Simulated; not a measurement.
ZrO₂ (12 atoms in the cell), run with an electronic-structure code.

```
crystal:
  lattice:
    - [5.1895664815, 0.0, -0.011986386]
    - [0.0, 5.2420801746, 0.0]
    - [-0.8921257074, 0.0, 5.3037414801]
  atoms:
    - { symbol: Zr, position: [0.7242321835, 0.9562064424, 0.7899661581] }
    - { symbol: Zr, position: [0.7242321835, 0.5437935576, 0.2899661581] }
    - { symbol: Zr, position: [0.2757678165, 0.4562064424, 0.7100338419] }
    - { symbol: Zr, position: [0.2757678165, 0.0437935576, 0.2100338419] }
    - { symbol: O, position: [0.0649840355, 0.1736495708, 0.8500018247] }
    - { symbol: O, position: [0.0649840355, 0.3263504292, 0.3500018247] }
    - { symbol: O, position: [0.549015862, 0.2567540145, 0.0244693447] }
    - { symbol: O, position: [0.450984138, 0.7567540145, 0.4755306553] }
    - { symbol: O, position: [0.549015862, 0.2432459855, 0.5244693447] }
    - { symbol: O, position: [0.450984138, 0.7432459855, 0.9755306553] }
    - { symbol: O, position: [0.9350159645, 0.6736495708, 0.6499981753] }
    - { symbol: O, position: [0.9350159645, 0.8263504292, 0.1499981753] }
basis:
  ecutwfc: 420
kpoints:
  mp_grid: { grid: [4, 4, 4] }
hamiltonian:
  xc: pbe
scf:
  occupations: { method: gaussian, width: 0.02 }
  convergence: { dr2_threshold: 1.0e-20 }
  max_iter: 100
output:
  forces: true
  eigenvalues: true
  stress: true
```

Command:
```bash
dft run input.yaml --threads 8 --pin off --max-ram 16384MiB --backend cpu --events-out ev --progress --plain --runs-dir out
```

What does the convergence history look like?

Answer. Converged, in 19 iterations. The residual falls at every step. The input holds an odd setting (a threshold meant to be out of reach), but it does no harm here.

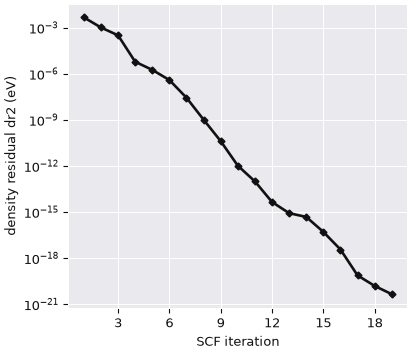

SCF iterations of a calculation: density residual dr2. The starting density is a sum of atomic densities corrected by a trained network.

Time and hardware: the run behind this (12 atoms in its input) took 3.1 s of wall time on 8 threads of Arm Neoverse V2, with a peak memory of 0.73 GiB. The host was shared, so the time is rough. The program was a development build.
